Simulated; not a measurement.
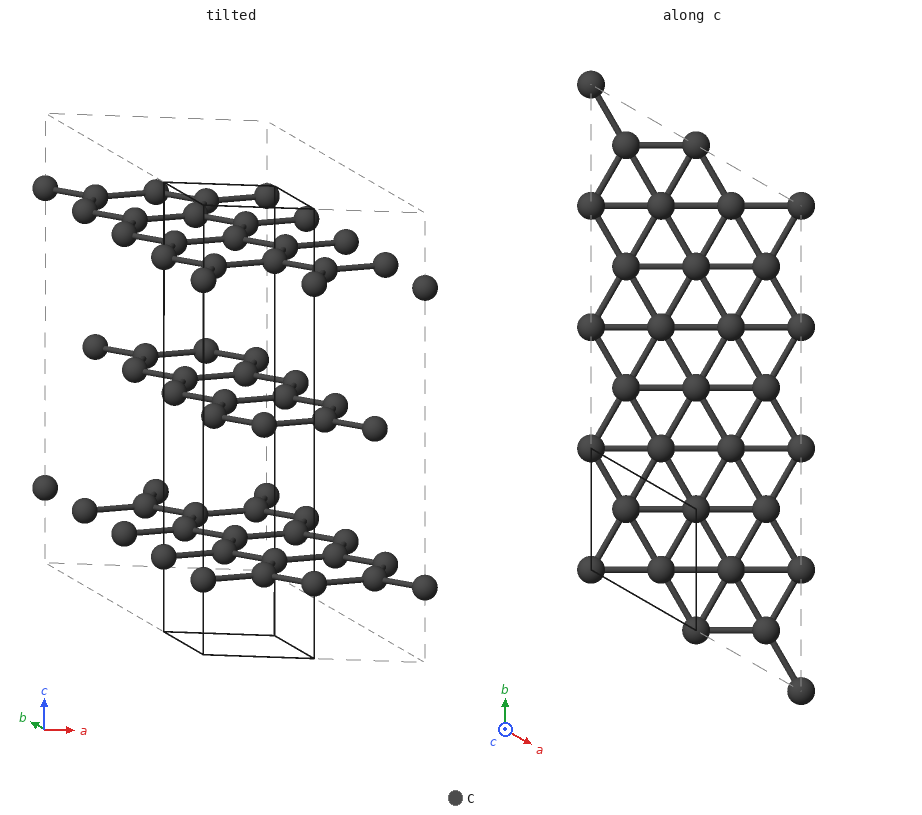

The figure gives a ball-and-stick picture of the atoms, viewed slightly off an axis and along the c axis. The drawing covers 2×4×1 cells, and the solid lines enclose one drawn cell (a repeat of the simulation cell). Cell: a = 2.455 Å, b = 2.455 Å, c = 10.078 Å, α = 90.10°, β = 89.90°, γ = 120.00°.

Describe the crystal.

The element is carbon. Within 0.01 Å the space group is R-3m (No. 166), rhombohedral (trigonal R). The cell holds six atoms. C sits among three C in a trigonal planar arrangement at about 1.4 Å. The contacts within bonding distance build C layers parallel to (001).

It goes back to a structure listed in the Materials Project. Earlier steps of the study may have refined or changed the cell and positions. It was run through an electronic-structure code as a DFT input.

Cost: the PBE0 single point behind this (2 atoms in its input) took 12 s (wall time) on one NVIDIA H100 GPU, with 2 threads of AMD EPYC 7R13 (Zen 3). The host was shared, so the time is rough. The program was a development build.
